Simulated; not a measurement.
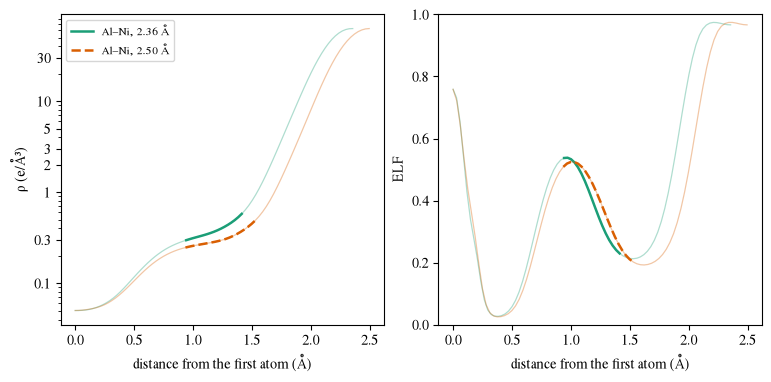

The picture shows: AlNi. Valence pseudo-density and ELF along straight lines between neighbouring atoms. Thin, pale parts lie inside the atomic spheres.

Space group Pm (the run itself found P1); a cell that goes back to a database of computed crystals (as listed there, or changed since), not necessarily the ambient phase; not relaxed (largest force 1.1 eV/Å); computed pressure about 2 GPa in this cell; computed without spin polarisation; PAW files of the earlier set (soft_1).

Computed with DFT PBE, scalar-relativistic, plane waves, PAW.

The density is the valence pseudo-density of a PAW calculation; it isn't the true density close to the nuclei.

### What can be read from the curves?

Al–Ni (2.36 Å): the density is about 0.37 e/Å³ at the midpoint; the ELF is about 0.40 at the midpoint.
Al–Ni (2.50 Å): the density is about 0.3 e/Å³ at the midpoint; the ELF is about 0.40 at the midpoint.

Time and hardware: the PBE single point behind this (2 atoms in its input) took 35 s of wall time on 4 threads of Arm Neoverse V1, with a peak memory of 1.3 GiB. The host was shared, so the time is rough. The program was a development build.
